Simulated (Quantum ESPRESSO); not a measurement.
## Li$_{2}$S: 7 runs along one coordinate

System: Li$_{2}$S (Fm-3m, 3 atoms in the cell).
Method: Kohn-Sham DFT of a periodic cell, r2SCAN, SG15 PBE 1.2, no spin polarisation (Quantum ESPRESSO 7.5).

The 7 runs differ only in the geometry, by an even scaling of the cell at fixed fractional positions. The structure derives from an entry of the Crystallography Open Database.

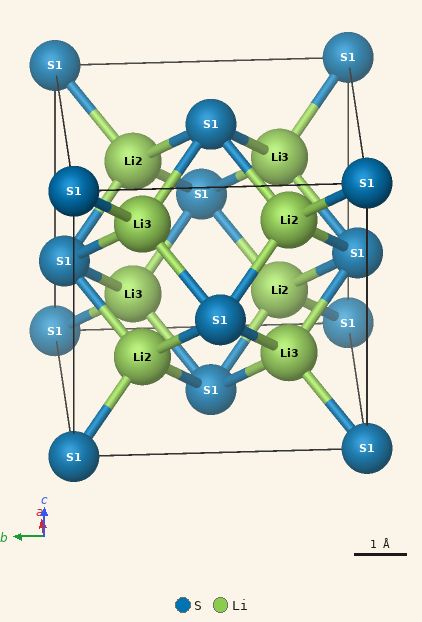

Figure 1. The structure of run 4 (ball-and-stick view of the cell 4 times as large as that of the calculation, set on its symmetry axes, seen at an oblique angle; atoms are numbered from 1 in the order of the input).

## Input of run 4
```
&CONTROL
  calculation = 'scf'
  prefix = 'pwscf'
  outdir = './tmp'
  pseudo_dir = './pseudo'
  tprnfor = .true.
  tstress = .true.
  disk_io = 'nowf'
/
&SYSTEM
  ibrav = 0
  nat = 3
  ntyp = 2
  ecutwfc = 70
  nbnd = 12
  input_dft = 'r2scan'
  occupations = 'smearing'
  smearing = 'fd'
  degauss = 0.00367493
  nosym = .true.
  nr1 = 48
  nr2 = 48
  nr3 = 48
/
&ELECTRONS
  conv_thr = 1d-08
  electron_maxstep = 120
  mixing_beta = 0.5
/
ATOMIC_SPECIES
S     32.0600 S_ONCV_PBE-1.2.upf
Li     6.9400 Li_ONCV_PBE-1.2.upf
CELL_PARAMETERS angstrom
   0.0000000000    2.8445000000    2.8445000000
   2.8445000000    0.0000000000    2.8445000000
   2.8445000000    2.8445000000    0.0000000000
ATOMIC_POSITIONS crystal
S      0.0000000000    0.0000000000    0.0000000000
Li     0.7500000000    0.7500000000    0.7500000000
Li     0.2500000000    0.2500000000    0.2500000000
K_POINTS automatic
6 6 6 0 0 0
```

Command:
```bash
OMP_NUM_THREADS=1 mpirun -n 2 pw.x -nk 2 -in pw.in > pw.out
```

Lattice vectors (Å) and fractional positions of run 4:
```
   0.000000    2.844500    2.844500
   2.844500    0.000000    2.844500
   2.844500    2.844500    0.000000
S   0.000000  0.000000  0.000000
Li  0.750000  0.750000  0.750000
Li  0.250000  0.250000  0.250000
```

Run 2 differs from it as follows:
```diff
-   0.0000000000    2.8445000000    2.8445000000
-   2.8445000000    0.0000000000    2.8445000000
-   2.8445000000    2.8445000000    0.0000000000
+   0.0000000000    2.8060560982    2.8060560982
+   2.8060560982    0.0000000000    2.8060560982
+   2.8060560982    2.8060560982    0.0000000000
```

## Results, with one run withheld

```csv
run,volume per atom (Å³),"free energy per atom, from the lowest run given (meV)",pressure (GPa),gap on the mesh (eV)
1,14.423,10.41,3.37,3.84
2,14.730,?,?,?
3,15.037,1.57,1.27,3.87
4,15.344,0.00,0.35,3.88
5,15.650,0.08,−0.47,3.89
6,15.957,1.68,−1.22,3.90
7,16.264,4.64,−1.90,3.91
```

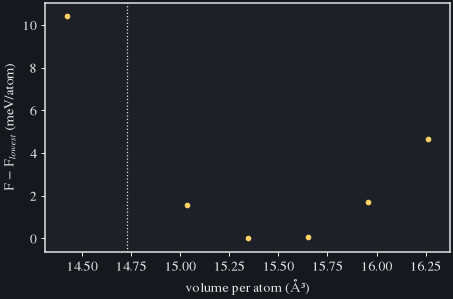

Figure 2. Free energy per atom of the runs given; the dotted line marks run 2.

Fit the runs given and predict run 2.

A cubic polynomial in V^(−2/3) (the Birch–Murnaghan form), fitted to the 6 runs given, misses them by under 0.01 meV per atom. With x = V^(−2/3) − 0.16137 Å⁻², it reads F = −0.13538 + 128.23 x + 1.7558e+05 x² − 48299 x³ (meV per atom). At run 2 it gives 4.98 meV per atom, and the run itself gives 4.98. The slope of the fit gives a pressure −dF/dV of 2.29 GPa there, and the run prints 2.27 GPa. The fit has its minimum at 15.479 Å³ per atom, where V d²F/dV² gives 41.9 GPa: the bulk modulus at this level, since symmetry fixes the shape and the positions. The gap on the mesh goes, without turning, from 3.84 eV in run 1 to 3.91 eV in run 7; run 2 has 3.85 eV. These are gaps of this functional on this mesh, which can miss the band edges; they aren't the measured gap.

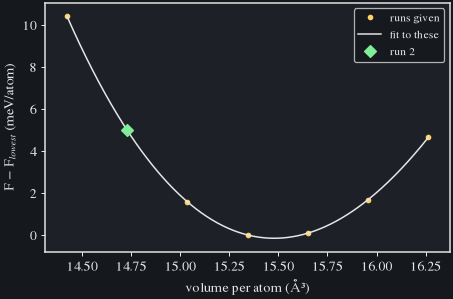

Figure 3. The fit and the withheld run.

## Some lines of the output (run 2)
```
[...]
     unit-cell volume          =     298.2055 (a.u.)^3
     number of k points=   112  Fermi-Dirac smearing, width (Ry)=  0.0037
     total energy              =     -49.24023692 Ry
     total energy              =     -49.35320878 Ry
     total energy              =     -49.35606324 Ry
     total energy              =     -49.35632233 Ry
     total energy              =     -49.35633770 Ry
     total energy              =     -49.35634045 Ry
     total energy              =     -49.35634080 Ry
     the Fermi energy is     3.7062 ev
!    total energy              =     -49.35634080 Ry
     The total energy is F=E-TS. E is the sum of the following terms:
     Computing stress (Cartesian axis) and pressure
          total   stress  (Ry/bohr**3)                   (kbar)     P=       22.68
```

Notes: Further notes kept with the run: potentials made for another functional. Notes on the run: SCF correction compared to forces is large. Points of doubt noted for this run: potentials made for another functional.

Cost: 7 timed runs behind this (r2SCAN single point; inputs of 3 atoms) took 1.8 to 3.5 min of wall time each (median 2.1 min), on 2 MPI ranks of Intel Xeon Platinum 8488C (Sapphire Rapids). The hosts were shared with other jobs.
